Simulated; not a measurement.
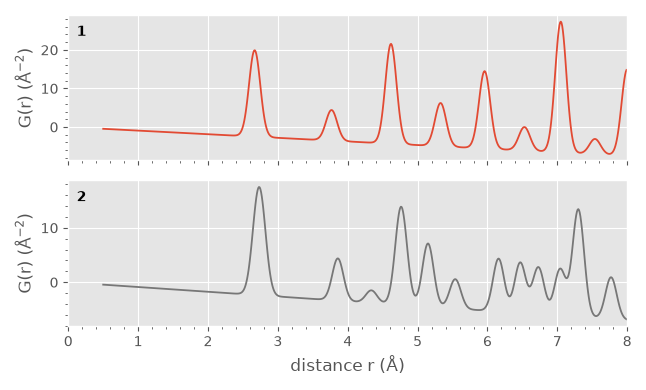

Each curve is a calculated X-ray PDF: distances of the static structure, each pair weighted by the product of the atomic numbers (X-ray weights at Q = 0), broadened by Gaussians with σ = 0.08 Å.

Candidate polymorphs:

A. 
```
Ru
1.0
     3.77001    0.00000    0.00000
     0.00000    3.77001    0.00000
     0.00000    0.00000    3.77001
Ru
4
Direct
  0.00000 0.00000 0.00000
  0.00000 0.50000 0.50000
  0.50000 0.00000 0.50000
  0.50000 0.50000 0.00000
```

B. 
```
CELL_PARAMETERS angstrom
2.76856 0.00000 0.00000
-1.38428 2.39765 0.00000
0.00000 0.00000 4.34433
ATOMIC_POSITIONS crystal
Ru 0.33333 0.66667 0.25000
Ru 0.66667 0.33333 0.75000
```

Origins: A, the input geometry of an electronic-structure calculation (not necessarily at equilibrium); the starting structure was generated, so it need not be a known form of this composition; B, coordinates from a relaxation with DFT, BLYP, plane waves (420 eV) with PAW, scalar-relativistic.

Question: Match each curve to its structure.

Answer: curve 1 is A (Ru, first clear peaks at 2.67 Å (Ru–Ru) and 3.77 Å (Ru–Ru)); curve 2 is B (Ru, first clear peaks at 2.73 Å (Ru–Ru) and 3.86 Å (Ru–Ru)).

Of two timed runs behind this, the shorter needed 0.77 s of wall time and the longer 12 s, on 2 to 4 threads (processor not recorded). Among them: BLYP relaxation, 12 s on 4 threads. The program was a development build.
